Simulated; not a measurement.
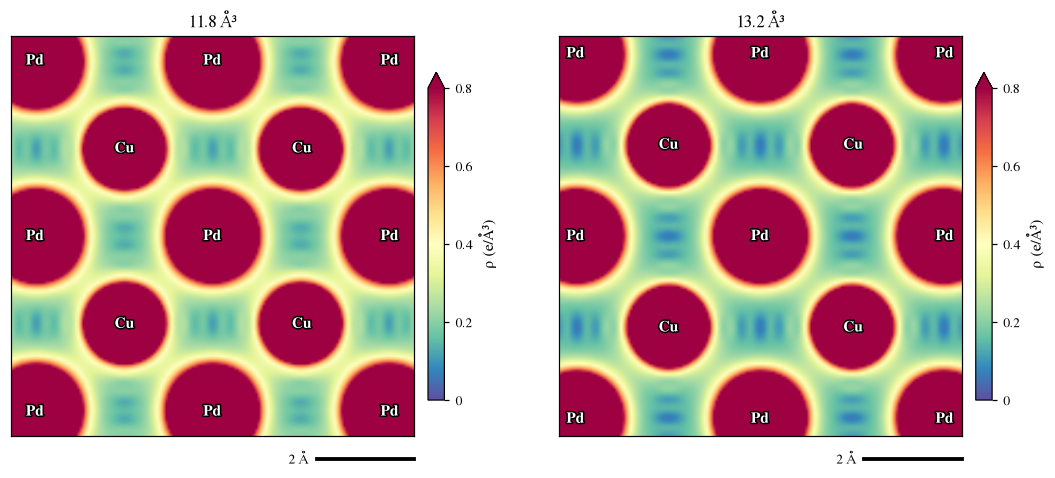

Cu₃Pd. The valence charge density (pseudo) of cells scaled evenly to different volumes (given per atom above each panel), on the (100) plane of each (indices in the axes of the cell below), at one length scale and on one colour scale.

Theory: Kohn-Sham DFT of a periodic cell, r2SCAN, built-in PAW.

Core electrons are frozen (PAW), and the valence fields are smoothed inside the atomic spheres.

The largest cell:

```
Pd Cu
1.0
     3.76951    0.00000    0.00000
     0.00000    3.76951    0.00000
     0.00000    0.00000    3.73076
Pd Cu
1 3
Cartesian
  0.0000 0.0000 0.0000
  1.8848 1.8848 0.0000
  1.8848 0.0000 1.8654
  0.0000 1.8848 1.8654
```

| volume (Å³/atom) | Cu–Pd contact in the plane (Å) | ρ at its midpoint (e/Å³) | pressure (GPa) | 
| --- | --- | --- | --- |
| 11.75 | 2.548 | 0.350 | 10.3 | 
| 12.75 | 2.618 | ? | ? | 
| 13.25 | 2.652 | 0.286 | −9.5 | 

**Estimate the missing row, and compare with the calculation.**

Over the known rows ln ρ falls by 1.94 per Å of Cu–Pd distance (the line through the two), which gives 0.306 e/Å³ at 2.618 Å; the calculation gives 0.305 e/Å³. For the pressure, a straight line in volume between the neighbouring rows gives −2.9 GPa; the calculation gives −4.4, lower because pressure rises ever faster on compression.

Timing: 3 timed runs behind this (r2SCAN single point; inputs of 4 atoms) took 10 to 11 s of wall time each, on 2 threads of Arm Neoverse V1. Launch command: `dft run input.yaml --threads 2 --pin off --max-ram 5632MiB --backend cpu --events-out ev --progress --plain --runs-dir out`. The hosts were shared, and the program was a development build.
